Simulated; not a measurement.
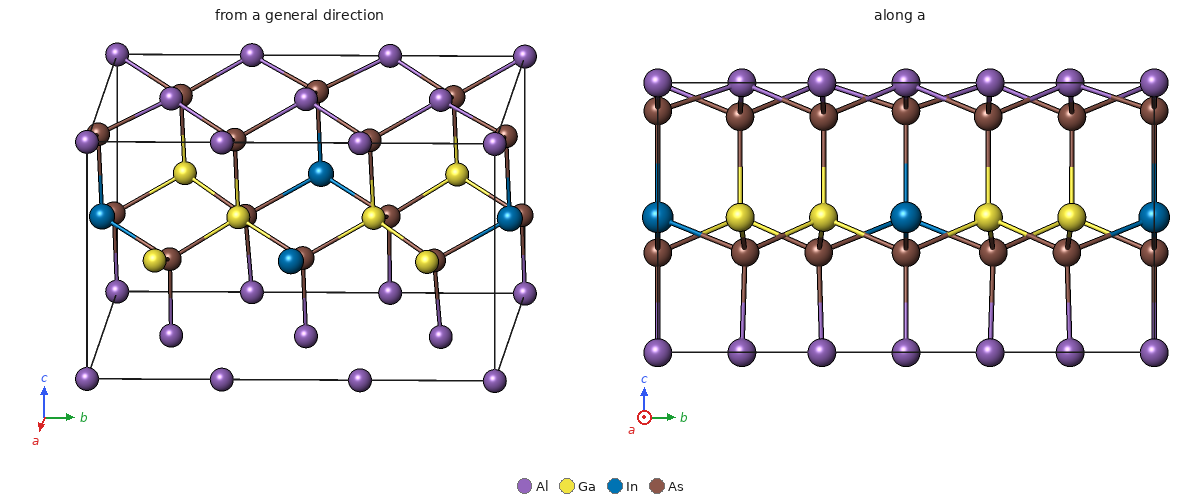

The figure gives a ball-and-stick picture of the atoms, viewed from a general direction and along the a axis. Thin lines show the conventional unit cell, with boundary atoms drawn in all their periodic places.

The cell is given by a = 7.025 Å, b = 12.172 Å, c = 7.017 Å, α = 90.00°, β = 109.47°, γ = 90.00°.

What is the formula unit?

Al$_{3}$InGa$_{2}$As$_{6}$. The cell holds 6 Al, 2 In, 4 Ga, 12 As, counting shared atoms by their share.

State the lattice type.

Base-centred monoclinic.

How far does the bonding extend?

The bonds build a three-dimensional framework.

Its origin is a structure listed in the Materials Project, with elements exchanged, so it need not be a known form of the compound. A relaxation with DFT PBEsol, scalar-relativistic, plane waves, PAW gave the geometry drawn.

Cost: the PBEsol cell relaxation behind this (12 atoms in its input) took 8.8 min on 2 threads of Arm Neoverse V1, with a peak memory of 1.5 GiB. The host was shared with other jobs. The program was a development build.
